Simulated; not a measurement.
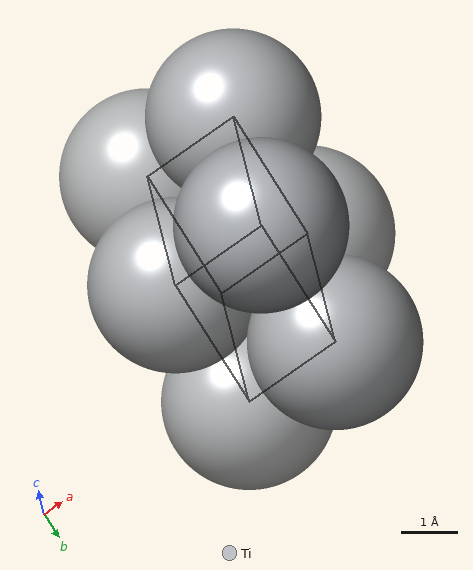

This space-filling model is shown from a general direction. The parallelepiped is the simulation cell.

Input used:
```yaml
crystal:
  lattice:
    - [-1.616385, 1.616385, 1.59177]
    - [1.616385, -1.616385, 1.59177]
    - [1.616385, 1.616385, -1.59177]
  atoms:
    - { symbol: Ti, position: [0.0, 0.0, 0.0] }
basis:
  ecutwfc: 420
kpoints:
  mp_grid: { grid: [20, 20, 20] }
hamiltonian:
  xc: pbesol
scf:
  occupations: { method: gaussian, width: 0.15 }
output:
  forces: true
  stress: true
  eigenvalues: true
```
Run as:
```sh
dft run input.yaml --threads 1 --pin off --max-ram 2560MiB --backend cpu --events-out ev --progress --plain --runs-dir out
```

Calculation details: DFT PBEsol, scalar-relativistic, plane waves, PAW; wavefunction cutoff 420 eV, a 20×20×20 sampling of the Brillouin zone, Gaussian smearing of 0.15 eV, no spin polarisation.

What is the band gap, if any?

Answer. No gap: in this calculation bands cross the Fermi level.

State the hydrostatic pressure.

Answer. The computed pressure is -0.6 GPa (stretched: it would shrink).

The structure comes from a measured structure from the Crystallography Open Database. The cell was then strained or its atoms displaced on purpose. It went into a calculation with the program.

Cost: the PBEsol single point behind this took 6 s of wall time on one thread of Arm Neoverse V1, with a peak memory of 0.38 GiB. The host was shared with other jobs. The program was a development build.
